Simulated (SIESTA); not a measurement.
# A series of single points on NiSi

System: NiSi (8 atoms in the cell).
Method: Kohn-Sham DFT of a periodic cell, LDA, PseudoDojo 0.4 standard, converted to PSML, spin-polarised (SIESTA 5.4.2).

The 7 runs differ only in the geometry, by an even scaling of the cell at fixed fractional positions. The structure derives from an entry of the Crystallography Open Database.

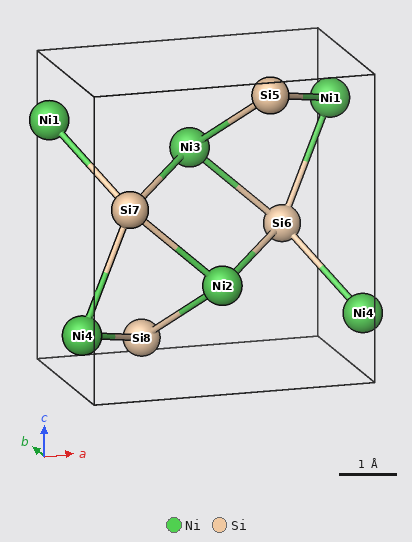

Figure 1. The structure of run 4 (ball-and-stick view of the cell of the calculation, seen slightly off an axis; atoms are numbered from 1 in the order of the input). An atom can appear more than once, as a periodic image.

## Input of run 4
```
SystemName                      SiNi
SystemLabel                     SiNi
NumberOfSpecies                 2
NumberOfAtoms                   8
%block ChemicalSpeciesLabel
  1  28 Ni
  2  14 Si
%endblock ChemicalSpeciesLabel

LatticeConstant                 1.0 Ang
%block LatticeVectors
     5.1731000000     0.0000000000     0.0000000000
     0.0000000000     3.3381000000     0.0000000000
     0.0000000000     0.0000000000     5.6049000000
%endblock LatticeVectors
AtomicCoordinatesFormat         Fractional
%block AtomicCoordinatesAndAtomicSpecies
     0.9922100000     0.7500000000     0.8124800000  1  Ni
     0.5077900000     0.2500000000     0.3124800000  1  Ni
     0.4922100000     0.7500000000     0.6875200000  1  Ni
     0.0077900000     0.2500000000     0.1875200000  1  Ni
     0.6787200000     0.2500000000     0.9175000000  2  Si
     0.8212800000     0.7500000000     0.4175000000  2  Si
     0.1787200000     0.2500000000     0.5825000000  2  Si
     0.3212800000     0.7500000000     0.0825000000  2  Si
%endblock AtomicCoordinatesAndAtomicSpecies

%block kgrid.MonkhorstPack
    4   0   0  0.0
    0   6   0  0.0
    0   0   4  0.0
%endblock kgrid.MonkhorstPack
XC.Functional                   LDA
XC.Authors                      PW92
PAO.BasisSize                   DZP
PAO.EnergyShift                 0.003 Ry
Mesh.Cutoff                     800 Ry
Spin                            polarized
%block DM.InitSpin
    1   1.000
    2   1.000
    3   1.000
    4   1.000
    5   0.000
    6   0.000
    7   0.000
    8   0.000
%endblock DM.InitSpin
OccupationFunction              FD
ElectronicTemperature           0.05 eV
MaxSCFIterations                200
SCF.MustConverge                false
SCF.Mixer.Method                Pulay
SCF.Mixer.Weight                0.1
SCF.Mixer.History               10
SCF.DM.Tolerance                5.0e-05
SCF.H.Tolerance                 1.0e-03 eV
WriteForces                     true
Charge.Mulliken                 end
%block PAO.Basis
  Ni 5
  n=3 0 2
    2.442 0.000
  n=4 0 2
    7.025 0.000
  n=3 1 2
    2.721 0.000
  n=4 1 1
    7.025
  n=3 2 2
    4.458 0.000
%endblock PAO.Basis
```

Command:
```bash
siesta < SiNi.fdf > SiNi.out 2>&1
```

Lattice vectors (Å) and fractional positions of run 4:
```
   5.173100    0.000000    0.000000
   0.000000    3.338100    0.000000
   0.000000    0.000000    5.604900
Ni  0.992210  0.750000  0.812480
Ni  0.507790  0.250000  0.312480
Ni  0.492210  0.750000  0.687520
Ni  0.007790  0.250000  0.187520
Si  0.678720  0.250000  0.917500
Si  0.821280  0.750000  0.417500
Si  0.178720  0.250000  0.582500
Si  0.321280  0.750000  0.082500
```

Run 3 differs from it as follows:
```diff
-     5.1731000000     0.0000000000     0.0000000000
-     0.0000000000     3.3381000000     0.0000000000
-     0.0000000000     0.0000000000     5.6049000000
+     5.1383801619     0.0000000000     0.0000000000
+     0.0000000000     3.3156959692     0.0000000000
+     0.0000000000     0.0000000000     5.5672820880
```

## Results, with one run withheld

| run | volume per atom (Å³) | free energy per atom, from the lowest run given (meV) | pressure (GPa) |
| --- | --- | --- | --- |
| 1 | 11.373 | 1.01 | 2.95 |
| 2 | 11.614 | 0.00 | −1.53 |
| 3 | 11.856 | ? | ? |
| 4 | 12.098 | 16.52 | −9.08 |
| 5 | 12.340 | 32.66 | −12.23 |
| 6 | 12.582 | 53.28 | −15.02 |
| 7 | 12.824 | 77.90 | −17.52 |

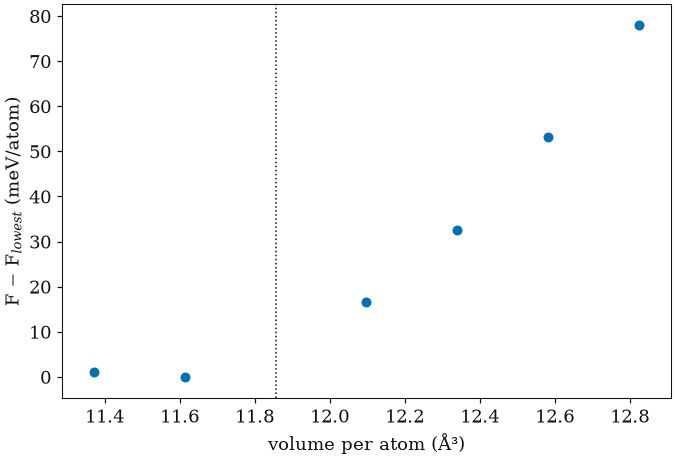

Figure 2. Free energy per atom of the runs given; the dotted line marks run 3.

What should run 3 give?

A cubic polynomial in V^(−2/3) (the Birch–Murnaghan form), fitted to the 6 runs given, misses them by at most 0.01 meV per atom. With x = V^(−2/3) − 0.18952 Å⁻², it reads F = 17.802 − 5624.8 x + 4.292e+05 x² + 8.0665e+05 x³ (meV per atom). At run 3 it gives 5.41 meV per atom, and the run itself gives 5.41. The slope of the fit gives a pressure −dF/dV of −5.54 GPa there, and the run prints −5.54 GPa. The fit has its minimum at 11.528 Å³ per atom, where V d²F/dV² gives 211 GPa. Cell shape and fractional positions are held, so this is the stiffness under even scaling; the relaxed bulk modulus wasn't computed.

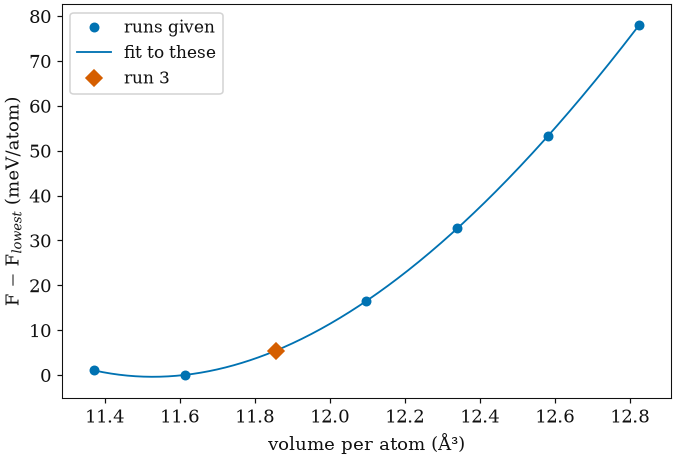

Figure 3. The fit and the withheld run.

## Some lines of the output (run 3)
```
[...]
outcell: Cell volume (Ang**3)        :     94.8515
stepf: Fermi-Dirac step function
siesta: Etot    =    -18696.904167
siesta: FreeEng =    -18696.930391
        iscf     Eharris(eV)        E_KS(eV)     FreeEng(eV)     dDmax    Ef(eV) dHmax(eV)
siesta: E_KS(eV) =           -18716.5446
siesta: E_KS - E_eggbox =    -18716.5446
siesta: Etot    =    -18716.544605
siesta: FreeEng =    -18716.556131
siesta:         Fermi =      -5.668906
siesta: Cell volume =         94.851491 Ang**3
    Orbital volume contribution        =           7.477694 eV
```

Notes: Points of doubt noted for this run: mulliken charges of long orbitals. With a small basis of atomic orbitals these values can differ much from converged plane-wave results.

Run times: 7 timed runs behind this (LDA single point; inputs of 8 atoms) took 4.5 to 5.4 min of wall time each (median 5 min), on one thread of AMD EPYC 9R45 (Zen 5). The hosts were shared with other jobs.
